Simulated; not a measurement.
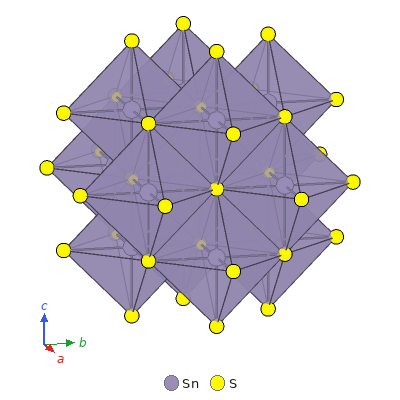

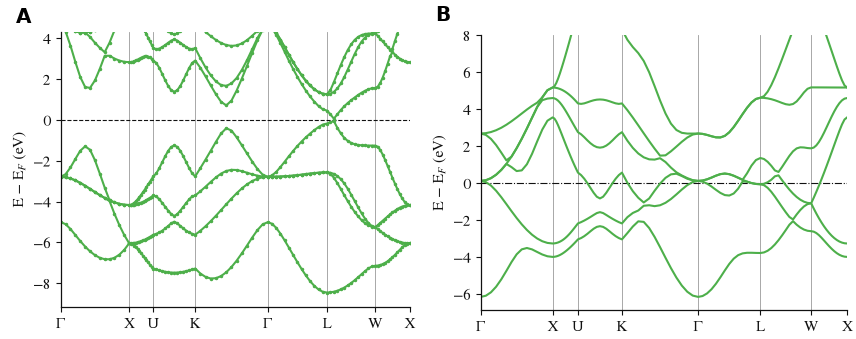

The first picture shows a structure, the second two computed band structures of different materials (energies from the Fermi level, put mid-gap where there is a gap). The structure was calculated with DFT, PBE, all-electron LAPW, scalar-relativistic, no spin polarisation.

Question: Which plot belongs to the structure shown?

Answer: A. The structure is SnS, space group Fm-3m, 2 atoms in the cell, and the calculation gives a gap of 0.1 eV. The other plot: B is Nb, space group Fm-3m, 1 atom in the cell (PBE, metal).

Run times: of two timed runs behind this, the shorter needed 6.3 s of wall time and the longer 9 s, on one thread of Intel Xeon 6975P-C (Granite Rapids) or Intel Xeon Platinum 8488C (Sapphire Rapids). Shared hosts; development build.
